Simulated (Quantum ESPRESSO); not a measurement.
# Single-point calculation, with input and output: TiO (part 2 of 2)

Continued. System: TiO (2 atoms in the cell). Method: Kohn-Sham DFT of a periodic cell, LDA, GBRV 1.5 LDA, no spin polarisation (Quantum ESPRESSO 7.5); cutoff 612.26 eV, 10×10×8 k-mesh, fermi-dirac of 0.05 eV. The structure derives from an entry of the Crystallography Open Database. The volume is scaled by 1.02.

## Output, continued
```
   -46.2374 -22.8339 -22.7690 -22.5937  -7.5560   5.2702   6.3856   7.4002
     9.7535  11.7997  12.2951  12.7848  12.8284  14.0484  21.8058

          k = 0.0000 0.3464 0.1170 (   908 PWs)   bands (ev):

   -46.2358 -22.8538 -22.7652 -22.5919  -7.5267   5.3144   6.1733   7.3332
     9.8947  11.8251  12.2713  12.6008  12.8944  14.5556  21.8281

          k = 0.0000 0.3464 0.2340 (   894 PWs)   bands (ev):

   -46.2320 -22.9009 -22.7569 -22.5877  -7.4558   5.2674   5.9002   7.1761
    10.1378  11.8518  12.2939  12.4478  13.0705  15.4744  21.2582

          k = 0.0000 0.3464 0.3511 (   905 PWs)   bands (ev):

   -46.2283 -22.9473 -22.7487 -22.5834  -7.3845   4.9701   5.9537   7.0250
    10.2708  11.9697  12.3818  12.4053  13.1687  16.3672  20.0711

          k = 0.0000 0.3464-0.4681 (   904 PWs)   bands (ev):

   -46.2267 -22.9664 -22.7454 -22.5816  -7.3548   4.8257   6.0121   6.9640
    10.3049  12.0448  12.3952  12.4350  13.1891  16.8267  19.4758

          k = 0.0000 0.4619 0.0000 (   910 PWs)   bands (ev):

   -46.2256 -22.8534 -22.8220 -22.6131  -7.3600   4.6957   6.2599   7.3827
     9.6579  12.2129  12.3217  12.8866  13.1202  14.9473  20.2144

          k = 0.0000 0.4619 0.1170 (   907 PWs)   bands (ev):

   -46.2241 -22.8503 -22.8393 -22.6112  -7.3479   4.7611   6.1211   7.2786
     9.7926  12.1189  12.3425  12.9034  13.1506  15.3700  20.1739

          k = 0.0000 0.4619 0.2340 (   905 PWs)   bands (ev):

   -46.2204 -22.8851 -22.8388 -22.6067  -7.3190   4.9110   5.8253   7.0461
    10.0577  11.9246  12.6348  12.8842  13.2288  16.1679  20.1502

          k = 0.0000 0.4619 0.3511 (   898 PWs)   bands (ev):

   -46.2167 -22.9286 -22.8292 -22.6022  -7.2908   5.0497   5.5660   6.8350
    10.2598  11.9733  12.8231  12.8981  13.3199  16.7577  20.3279

          k = 0.0000 0.4619-0.4681 (   898 PWs)   bands (ev):

   -46.2152 -22.9465 -22.8252 -22.6003  -7.2792   5.1065   5.4627   6.7526
    10.3375  12.0312  12.7969  12.9965  13.3649  16.9506  20.5062

          k = 0.0000-0.5774 0.0000 (   904 PWs)   bands (ev):

   -46.2211 -22.8853 -22.8175 -22.6204  -7.2833   4.4913   6.2143   7.3738
     9.5754  12.1820  12.5863  12.9006  13.2628  15.4720  19.3710

          k = 0.0000-0.5774 0.1170 (   914 PWs)   bands (ev):

   -46.2196 -22.8810 -22.8354 -22.6185  -7.2779   4.5597   6.1022   7.2558
     9.7218  12.2078  12.3547  13.1084  13.2781  15.8506  19.3176

          k = 0.0000-0.5774 0.2340 (   910 PWs)   bands (ev):

   -46.2159 -22.8790 -22.8699 -22.6139  -7.2655   4.7330   5.8405   6.9967
    10.0264  11.9329  12.7507  13.1381  13.3181  16.5722  19.3441

          k = 0.0000-0.5774 0.3511 (   906 PWs)   bands (ev):

   -46.2123 -22.9213 -22.8598 -22.6094  -7.2539   4.9599   5.5329   6.7653
    10.2845  11.9730  13.0356  13.1132  13.3760  16.9818  19.8487

          k = 0.0000-0.5774-0.4681 (   904 PWs)   bands (ev):

   -46.2108 -22.9389 -22.8554 -22.6075  -7.2493   5.1979   5.2605   6.6758
    10.3924  12.0383  12.9803  13.2338  13.4271  17.0585  20.7745

          k = 0.1000 0.1732 0.0000 (   896 PWs)   bands (ev):

   -46.2555 -22.8523 -22.6339 -22.5661  -7.8471   6.3658   6.6015   7.3752
     9.3855  11.6757  12.3857  12.3930  12.7056  12.8550  23.2687

          k = 0.1000 0.1732 0.1170 (   896 PWs)   bands (ev):

   -46.2539 -22.8738 -22.6315 -22.5645  -7.7928   6.0397   6.5354   7.3716
     9.7281  11.6567  12.0797  12.3668  12.7070  13.4641  22.5775

          k = 0.1000 0.1732 0.2340 (   898 PWs)   bands (ev):

   -46.2500 -22.9253 -22.6259 -22.5605  -7.6595   5.2134   6.6971   7.3504
    10.2672  11.5330  11.8577  12.3407  12.8739  14.4112  20.8749

          k = 0.1000 0.1732 0.3511 (   903 PWs)   bands (ev):

   -46.2461 -22.9762 -22.6204 -22.5566  -7.5225   4.5527   6.8704   7.3234
    10.5263  11.5894  11.8294  12.2855  12.8929  15.6344  19.0556

          k = 0.1000 0.1732-0.4681 (   906 PWs)   bands (ev):

   -46.2444 -22.9971 -22.6181 -22.5549  -7.4645   4.3080   6.9401   7.3126
    10.5653  11.6526  11.9001  12.2245  12.8701  16.7175  17.7513

          k = 0.1000 0.2887 0.0000 (   900 PWs)   bands (ev):

   -46.2424 -22.8390 -22.7243 -22.5938  -7.6382   5.6104   6.4468   7.2864
     9.8257  11.4839  12.2255  12.7087  12.8960  13.8149  22.5322

          k = 0.1000 0.2887 0.1170 (   896 PWs)   bands (ev):

   -46.2408 -22.8593 -22.7210 -22.5920  -7.6018   5.6456   6.1791   7.2509
    10.0041  11.5005  12.2714  12.5161  12.8749  14.3266  22.5632

          k = 0.1000 0.2887 0.2340 (   899 PWs)   bands (ev):

   -46.2370 -22.9077 -22.7135 -22.5877  -7.5131   5.3582   6.0481   7.1487
    10.2750  11.5928  12.1933  12.4194  13.0038  15.2417  21.2915

          k = 0.1000 0.2887 0.3511 (   902 PWs)   bands (ev):

   -46.2332 -22.9553 -22.7062 -22.5834  -7.4233   4.8809   6.2116   7.0527
    10.3589  11.8410  12.1506  12.3967  13.0874  16.2187  19.8114

          k = 0.1000 0.2887-0.4681 (   904 PWs)   bands (ev):

   -46.2316 -22.9749 -22.7033 -22.5816  -7.3858   4.6931   6.2843   7.0205
    10.3573  12.0456  12.0866  12.3891  13.1000  16.8074  19.0303

          k = 0.1000 0.4041 0.0000 (   904 PWs)   bands (ev):

   -46.2292 -22.8257 -22.8131 -22.6218  -7.4225   4.9846   6.3085   7.1691
     9.9529  11.7812  12.0535  12.9648  13.0495  14.8938  21.0662

          k = 0.1000 0.4041 0.1170 (   907 PWs)   bands (ev):

   -46.2277 -22.8450 -22.8088 -22.6199  -7.4047   5.0537   6.1215   7.1020
    10.0542  11.7367  12.3086  12.6721  13.1523  15.2868  21.0482

          k = 0.1000 0.4041 0.2340 (   904 PWs)   bands (ev):

   -46.2240 -22.8899 -22.7997 -22.6151  -7.3621   5.1718   5.7803   6.9393
    10.2336  11.8327  12.4134  12.6868  13.1973  16.0394  20.9631

          k = 0.1000 0.4041 0.3511 (   902 PWs)   bands (ev):

   -46.2203 -22.9344 -22.7908 -22.6104  -7.3198   5.1142   5.6538   6.8044
    10.3294  11.9961  12.4193  12.8777  13.2629  16.6785  20.5511

          k = 0.1000 0.4041-0.4681 (   900 PWs)   bands (ev):

   -46.2187 -22.9527 -22.7871 -22.6084  -7.3024   5.0314   5.6616   6.7627
    10.3516  12.0543  12.4848  12.9208  13.3042  16.9403  20.2295

          k = 0.1000 0.5196 0.0000 (   902 PWs)   bands (ev):

   -46.2211 -22.8673 -22.8175 -22.6391  -7.2852   4.6367   6.2301   7.0849
     9.8587  11.9456  12.3741  12.9304  13.1264  15.9053  19.6948

          k = 0.1000 0.5196 0.1170 (   905 PWs)   bands (ev):

   -46.2196 -22.8633 -22.8353 -22.6370  -7.2795   4.7063   6.1021   6.9972
     9.9560  12.0171  12.4090  12.8193  13.2457  16.2084  19.6494

          k = 0.1000 0.5196 0.2340 (   909 PWs)   bands (ev):

   -46.2159 -22.8788 -22.8526 -22.6320  -7.2661   4.8670   5.8202   6.8029
    10.1785  12.0038  12.6936  12.8317  13.3293  16.7770  19.6644

          k = 0.1000 0.5196 0.3511 (   903 PWs)   bands (ev):

   -46.2123 -22.9213 -22.8427 -22.6270  -7.2534   5.0432   5.5164   6.6584
    10.3754  12.0360  12.8101  13.1193  13.3757  17.0916  20.0629

          k = 0.1000 0.5196-0.4681 (   906 PWs)   bands (ev):

   -46.2108 -22.9389 -22.8385 -22.6250  -7.2483   5.2057   5.2925   6.6167
    10.4544  12.0643  12.8477  13.2389  13.4192  17.1463  20.8555

          k = 0.2000 0.3464 0.0000 (   910 PWs)   bands (ev):

   -46.2306 -22.8271 -22.7863 -22.6368  -7.4467   5.1910   6.3333   6.9477
    10.3015  11.2695  11.9343  12.9378  13.1654  14.9789  21.7043

          k = 0.2000 0.3464 0.1170 (   909 PWs)   bands (ev):

   -46.2291 -22.8464 -22.7824 -22.6347  -7.4268   5.2792   6.0853   6.9179
    10.3821  11.2881  12.2069  12.6949  13.1800  15.3425  21.6951

          k = 0.2000 0.3464 0.2340 (   899 PWs)   bands (ev):

   -46.2254 -22.8918 -22.7737 -22.6296  -7.3787   5.4226   5.6682   6.8081
    10.4546  11.5537  12.3863  12.6472  13.1787  16.0447  21.6572

          k = 0.2000 0.3464 0.3511 (   902 PWs)   bands (ev):

   -46.2216 -22.9366 -22.7653 -22.6246  -7.3307   5.1488   5.7176   6.7335
    10.4201  11.9351  12.2783  12.8813  13.2279  16.6763  20.6475

          k = 0.2000 0.3464-0.4681 (   904 PWs)   bands (ev):

   -46.2201 -22.9551 -22.7618 -22.6224  -7.3108   5.0044   5.7638   6.7290
    10.3867  12.0802  12.3020  12.9221  13.2744  16.9597  20.1388

          k = 0.2000 0.4619 0.0000 (   914 PWs)   bands (ev):

   -46.2211 -22.8293 -22.8175 -22.6781  -7.2883   4.9464   6.2563   6.5872
    10.4811  11.5865  11.6872  12.8124  13.3670  16.4099  20.5374

          k = 0.2000 0.4619 0.1170 (   909 PWs)   bands (ev):

   -46.2196 -22.8362 -22.8247 -22.6757  -7.2820   5.0306   6.0633   6.5572
    10.4895  11.5844  12.0740  12.7018  13.3440  16.6319  20.4983

          k = 0.2000 0.4619 0.2340 (   908 PWs)   bands (ev):

   -46.2159 -22.8788 -22.8157 -22.6700  -7.2671   5.1916   5.7093   6.4682
    10.5307  11.8512  12.4875  12.6838  13.3233  17.0302  20.4498

          k = 0.2000 0.4619 0.3511 (   901 PWs)   bands (ev):

   -46.2123 -22.9214 -22.8064 -22.6642  -7.2526   5.2456   5.4362   6.4733
    10.5638  12.0727  12.5194  13.1271  13.3407  17.2462  20.5809

          k = 0.2000 0.4619-0.4681 (   892 PWs)   bands (ev):

   -46.2108 -22.9390 -22.8026 -22.6618  -7.2467   5.2184   5.3505   6.5156
    10.5692  12.1062  12.6215  13.2511  13.4059  17.2827  21.0385

          k = 0.2000 0.5774 0.0000 (   916 PWs)   bands (ev):

   -46.2174 -22.8443 -22.8138 -22.6953  -7.2269   4.8730   6.2302   6.4322
    10.4473  11.5913  12.1651  12.4039  13.4390  17.3775  19.6236

          k = 0.2000 0.5774 0.1170 (   911 PWs)   bands (ev):

   -46.2159 -22.8403 -22.8313 -22.6928  -7.2259   4.9465   6.0904   6.3766
    10.4476  11.8655  12.2034  12.4539  13.3811  17.5404  19.5935

          k = 0.2000 0.5774 0.2340 (   912 PWs)   bands (ev):

   -46.2123 -22.8737 -22.8305 -22.6867  -7.2238   5.0731   5.7948   6.2994
    10.5278  12.1539  12.4404  12.6919  13.3196  17.7372  19.6249

          k = 0.2000 0.5774 0.3511 (   898 PWs)   bands (ev):

   -46.2087 -22.9156 -22.8208 -22.6806  -7.2220   5.1348   5.4769   6.3711
    10.6372  12.1394  12.7092  13.1541  13.3509  17.6531  19.8912

          k = 0.2000 0.5774-0.4681 (   902 PWs)   bands (ev):

   -46.2072 -22.9328 -22.8168 -22.6781  -7.2214   5.1937   5.2886   6.4400
    10.6832  12.1204  12.8194  13.2984  13.4541  17.5496  20.2105

          k = 0.3000 0.5196 0.0000 (   924 PWs)   bands (ev):

   -46.2160 -22.8124 -22.8110 -22.7414  -7.2052   5.1587   5.9755   6.2361
    11.0056  11.4466  11.6114  12.3236  13.5629  18.1758  20.1530

          k = 0.3000 0.5196 0.1170 (   919 PWs)   bands (ev):

   -46.2146 -22.8299 -22.8071 -22.7386  -7.2059   5.2560   5.8910   6.1061
    10.8637  11.7166  11.8732  12.3692  13.4683  18.2312  20.1395

          k = 0.3000 0.5196 0.2340 (   910 PWs)   bands (ev):

   -46.2109 -22.8718 -22.7979 -22.7318  -7.2077   5.3448   5.7044   5.9823
    10.7949  12.0085  12.4365  12.5873  13.3186  18.1933  20.0043

          k = 0.3000 0.5196 0.3511 (   899 PWs)   bands (ev):

   -46.2073 -22.9134 -22.7888 -22.7249  -7.2097   5.2279   5.4356   6.2216
    10.8073  12.1414  12.6578  13.1774  13.2895  17.9556  19.8991

          k = 0.3000 0.5196-0.4681 (   894 PWs)   bands (ev):

   -46.2058 -22.9305 -22.7850 -22.7221  -7.2107   5.1637   5.3203   6.3600
    10.8198  12.1458  12.7768  13.2839  13.4660  17.8011  19.9299

     the Fermi energy is    11.1350 ev

!    total energy              =    -151.65942548 Ry
     estimated scf accuracy    <          1.5E-10 Ry
     smearing contrib. (-TS)   =      -0.00008353 Ry
     internal energy E=F+TS    =    -151.65934195 Ry

     The total energy is F=E-TS. E is the sum of the following terms:
     one-electron contribution =     -47.99794549 Ry
     hartree contribution      =      31.25572334 Ry
     xc contribution           =     -24.79793401 Ry
     ewald contribution        =    -110.11918579 Ry

     convergence has been achieved in   9 iterations

     Computing stress (Cartesian axis) and pressure

     negative rho (up, down):  4.367E-04 0.000E+00
          total   stress  (Ry/bohr**3)                   (kbar)     P=     -455.47
  -0.00262791   0.00000000   0.00000000         -386.58        0.00        0.00
   0.00000000  -0.00262791  -0.00000000            0.00     -386.58       -0.00
   0.00000000  -0.00000000  -0.00403278            0.00       -0.00     -593.24

=------------------------------------------------------------------------------=
   JOB DONE.
=------------------------------------------------------------------------------=
```

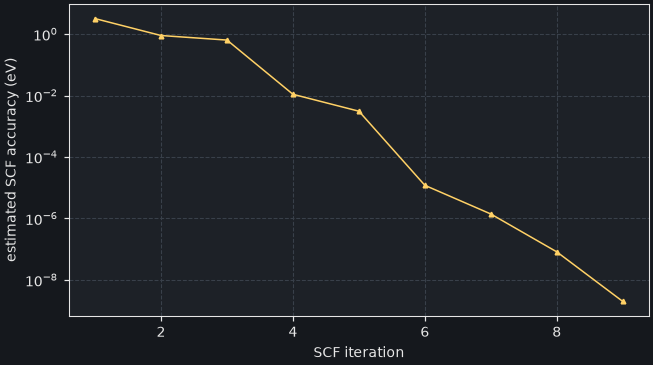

**Figure 1.** Convergence of the self-consistent field: estimated SCF accuracy against the iteration. The field takes 9 iterations in all.

This output came from the following input.

## Input file
```
&CONTROL
  calculation = 'scf'
  prefix = 'pwscf'
  outdir = './tmp'
  pseudo_dir = './pseudo'
  tstress = .true.
  disk_io = 'nowf'
/
&SYSTEM
  ibrav = 0
  nat = 2
  ntyp = 2
  ecutwfc = 45
  ecutrho = 360
  nbnd = 15
  occupations = 'smearing'
  smearing = 'fd'
  degauss = 0.00367493
/
&ELECTRONS
  conv_thr = 4d-10
  electron_maxstep = 120
  mixing_beta = 0.5
/
ATOMIC_SPECIES
Ti    47.8670 ti_lda_v1.4.uspp.F.UPF
O     15.9990 o_lda_v1.2.uspp.F.UPF
CELL_PARAMETERS angstrom
   3.0510734327    0.0000000000    0.0000000000
  -1.5255367163    2.6423071015    0.0000000000
   0.0000000000    0.0000000000    3.2591423467
ATOMIC_POSITIONS crystal
Ti     0.6666666667    0.3333333333    0.0000000000
O      0.0000000000    0.0000000000    0.5000000000
K_POINTS automatic
10 10 8 0 0 0
```

Run as:
```bash
OMP_NUM_THREADS=1 mpirun -n 2 pw.x -nk 2 -in pw.in > pw.out
```

## Results in brief

```tsv
quantity	value
outcome	converged
space group (tolerance 0.01 Å)	P-6m2 (187)
electrons treated	18
free energy	−2063.4316 eV
Fermi energy	11.135 eV
gap on the k-point mesh	none (metallic)
pressure	−45.55 GPa
hardware	2 threads of Intel Xeon @ 2.50GHz (Skylake/Cascade Lake), 32 GiB of memory available, shared host
wall time	7.8 s (CPU time 15 s)
peak memory	0.18 GiB
```

Notes on the run: negative rho. The cell is under a tension of 46 GPa at this level, so it is not at its equilibrium volume.
